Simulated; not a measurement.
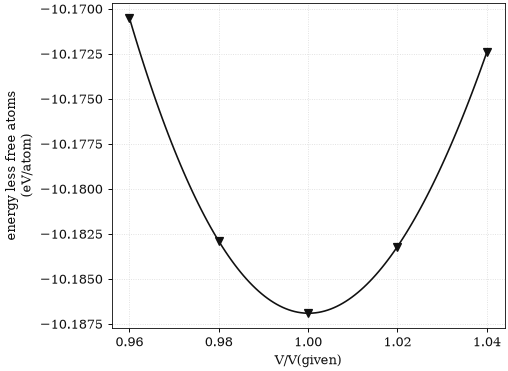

The plot gives the computed energy less free atoms against V/V(given).

Computed with an electronic-structure code: periodic Kohn-Sham DFT of a crystal at fixed atoms, scaled to the stated factor times the given cell; pressure positive in compression, energy less spherical unpolarised free atoms. Level: PBE.

For which of these solids was it computed?
A. Nb, Im-3m (No. 229), 18.1 Å³/atom
B. Ca, Im-3m (No. 229), 45.0 Å³/atom
C. HfOs, Pm-3m (No. 221), 17.1 Å³/atom

A, Nb: energy less free atoms from −10.1869 eV/atom to −10.1705 eV/atom, V0 18.13 Å³/atom, B0 170 GPa. The others give: Ca, energy less free atoms from −1.9003 eV/atom to −1.8688 eV/atom; HfOs, energy less free atoms from −9.8219 eV/atom to −9.7493 eV/atom, V0 17.32 Å³/atom, B0 220 GPa.

For Ca, limits of the calculation: the volumes run don't bracket the minimum of the energy, so any equilibrium value is extrapolated.

For HfOs, limits of the calculation: no spin-orbit coupling on heavy atoms.

Timing: 15 timed runs behind this took 2.6 to 55 s of wall time each (median 8.2 s), on one thread (processor not recorded). Launch command of the longest: `dft run input.yaml --threads 1 --pin off --max-ram 2048MiB --backend cpu --events-out ev --progress --plain --runs-dir out`. The program was a development build.
